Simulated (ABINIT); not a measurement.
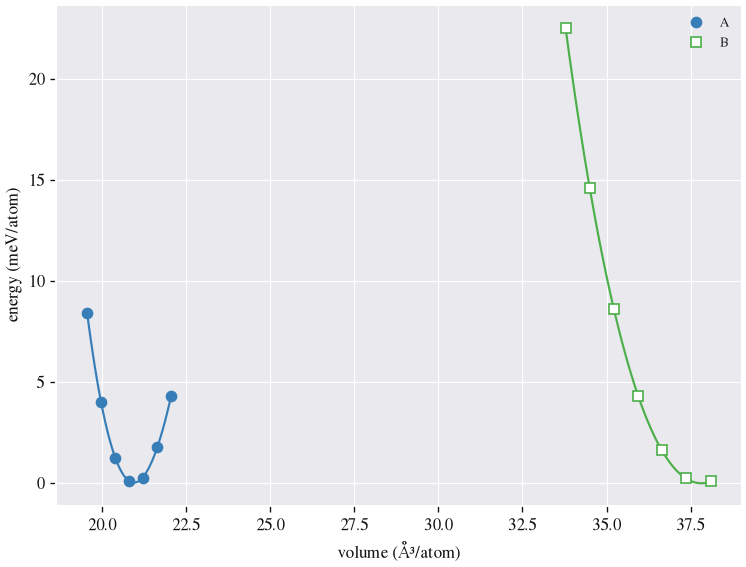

The figure compares two calculations of the energy against volume, each curve from its own zero. The first is for LiBr, space group Fm-3m (No. 225).

The cell holds 2 atoms.

Method: plane-wave DFT, no spin polarisation; energies at scaled volumes of the given cell, shape and fractions fixed, counted from the fit's minimum, third-order Birch-Murnaghan fit (ABINIT 10.8.3). Level: PBE.

- k mesh: 8×8×8
- occupations: Fermi–Dirac
- smearing width: 0.05 eV
- potentials: JTH PAW PBE v2.0
- wave cutoff: 408.2 eV
- program settings: ecut fine grid 816.342 eV

In the second, Li is replaced by K on all its sites, which gives KBr in the same structure. The second calculation uses wave cutoff 544.2277 eV.

Which of A and B is the second calculation, and what did the change do?

B. The equilibrium volume rises from 20.95 to 37.82 Å³/atom (+81 %) and the bulk modulus falls from 25.8 to 13.4 GPa (−48 %).

For both, limits of the calculation: pressures at fixed basis lie under the slope of the energies.

V0 and the bulk modulus come from third-order Birch–Murnaghan fits.

Timing: of two timed runs behind this (PBE equation of state; inputs of 2 atoms), the shorter took 33 s of wall time and the longer 1.9 min, on one thread of Arm Neoverse V1 or Intel Xeon Platinum 8559C (Emerald Rapids). Launch command: `abinit run.abi > log 2>&1`. The hosts were shared with other jobs, which can slow a run.
